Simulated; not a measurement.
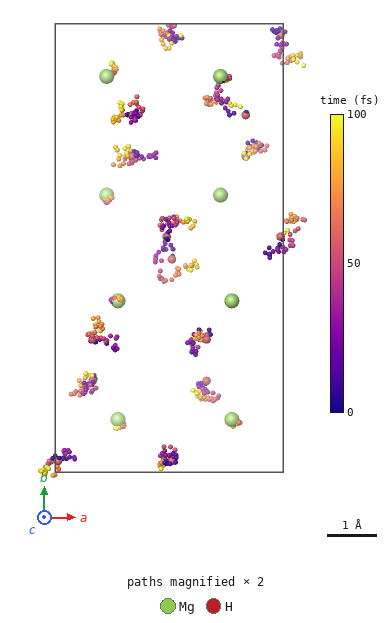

Molecular dynamics of MgH₂ with an H vacancy (23 atoms in the cell, charge -1), 100 fs long. Dots mark each atom's position at evenly spaced times, coloured by time; spheres stand at the starting positions. The excursions are magnified 2 times. Seen along the c axis in the simulation cell.

These are results of an electronic-structure code, DFT PBE, scalar-relativistic, plane waves, PAW, not measurements. Set-up: plane-wave cutoff 420 eV; k-point mesh 2 × 1 × 2; Fermi-Dirac smearing 0.05 eV; low-accuracy preset; Langevin thermostat (NVT); set temperature 500 K; time step 0.5 fs; friction 1 per fs.

### What do the traces tell about the motion?

In the second half of the run the atoms are, in the root-mean-square, this far from where they began (common drift taken out): H 0.23 Å, Mg 0.08 Å. The run lasts only 100 fs, too short to tell vibration from diffusion. The mean temperature in the second half is 500 K (standard deviation 85 K). The potential energy still changes at the end, so equilibrium isn't shown. The potential energy in the second half lies on average 40.5 meV per atom above the first frame. The friction is so strong that the slow modes are overdamped, and the motion no longer resembles free dynamics.

Limits of the set-up: the program's low-accuracy preset was used; the periodic images lie only 4.7 Å apart, so the values are limited by the cell's size; the cell is charged, on a uniform background, and energies carry no finite-size correction.

The PBE dynamics run behind this (23 atoms in its input) took 6.8 min (wall time) on one thread of Arm Neoverse V1. The command was `dft run input.yaml --threads 1 --pin off --max-ram 3072MiB --backend cpu --events-out ev --progress --plain --runs-dir out`. The host was shared, and the program was a development build.
